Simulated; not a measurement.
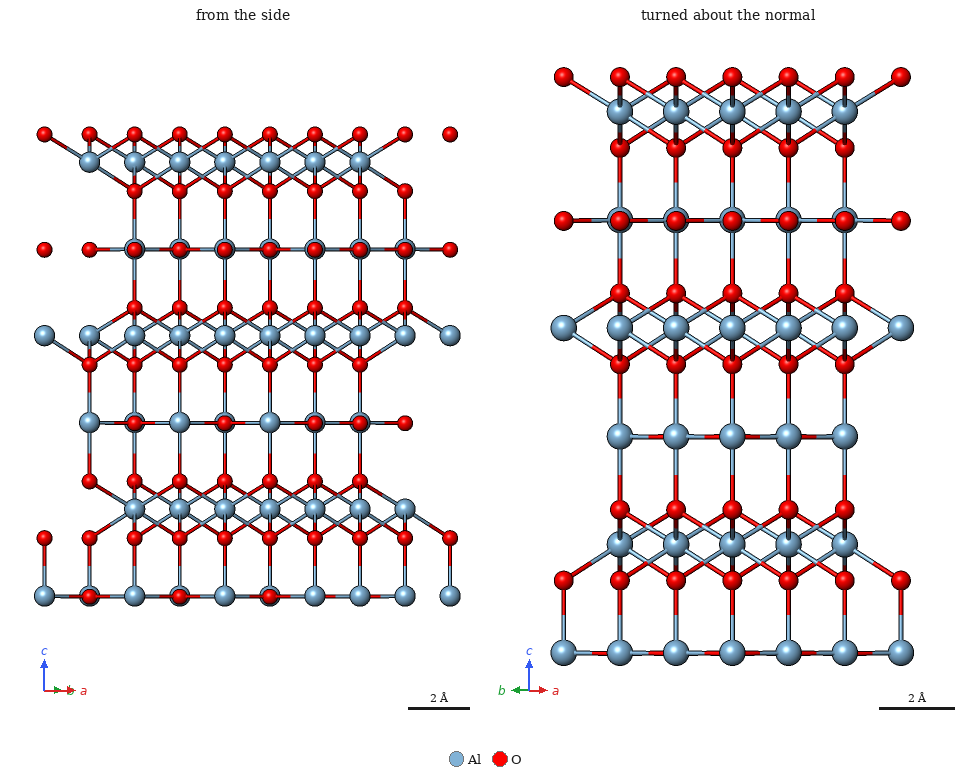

A ball-and-stick picture of a periodic slab, seen from the side and turned about the normal. The surface normal points up in side views; the vacuum is left out. 3×3 cells are drawn in the plane, with atoms at the edges repeated.

The cell holds 6 Al, 9 O.

Question: Name the terminations.

Answer: The top face ends in O, the bottom face in Al and O. The faces differ, so the slab can carry a dipole.

Question: What height do the atoms span?

Answer: About 15 Å from the lowest to the highest atom.

Question: Go down through the slab and list the planes.

Answer: Twelve planes: O / Al / O / AlO / O / Al / O / AlO / O / Al / O / AlO.

Origin of the cell: a structure listed in the Materials Project. The crystal was then opened or pressed together across a cut. It went into a calculation with the program.

At this level of theory the run's own cell isn't at rest (forces up to 2.7 eV/Å), so its distances can differ from those at equilibrium, the more so the softer the solid.

Run time: the r2SCAN single point behind this (15 atoms in its input) took 41 s (wall time) on 2 threads of Intel Xeon Platinum 8259CL (Skylake/Cascade Lake), with a peak memory of 0.91 GiB. The host was shared, so the time is rough. The program was a development build.
